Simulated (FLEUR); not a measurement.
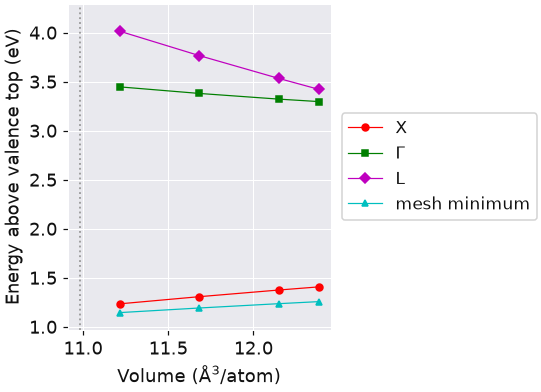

Lowest conduction level at each named k point, counted from the valence-band top at Γ, and the lowest one over the whole k mesh (the mesh minimum, which lies off these points). One run is left out (dotted line).

System: zincblende BP, space group F-43m, 2 atoms in the primitive cell. The cell is scaled uniformly. FLEUR MaX-R8.1 (later development tree); LDA, all-electron, no spin polarisation, no spin-orbit coupling, 10×10×10 k mesh.

| volume | X (eV) | Γ (eV) | L (eV) | mesh minimum (eV) |
| --- | --- | --- | --- | --- |
| 11.21 Å³/atom | 1.23 | 3.45 | 4.01 | 1.14 |
| 11.68 Å³/atom | 1.31 | 3.38 | 3.76 | 1.19 |
| 12.15 Å³/atom | 1.37 | 3.32 | 3.53 | 1.23 |
| 12.38 Å³/atom | 1.41 | 3.30 | 3.42 | 1.26 |

> Fill in the row for 10.98 Å³/atom.

Fits through the other points against the logarithm of the volume give 1.20 eV at X, 3.48 eV at Γ, 4.14 eV at L and 1.12 eV at the mesh minimum (straight lines). The run itself gives 1.19, 3.48, 4.14 and 1.12 eV, within 0.01 eV of the estimates.

> What are the deformation potentials dE/d ln V?

Straight lines against ln V have slopes of +1.8 eV at X, −1.6 eV at Γ, −6.0 eV at L and +1.1 eV at the mesh minimum.

LDA, GGA and most meta-GGA functionals understate gaps. The lowest empty level at Γ is threefold here, not the s-like one.

Run times: 5 timed runs behind this (LDA equation of state; inputs of 2 atoms) took 2.2 to 2.7 min of wall time each (median 2.5 min), on one thread of Intel Xeon at 2.5 GHz (Skylake/Cascade Lake). Launch command: `inpgen -f crystal.txt -profile fastHighL; fleur_MPI`. The hosts were shared with other jobs, which can slow a run.
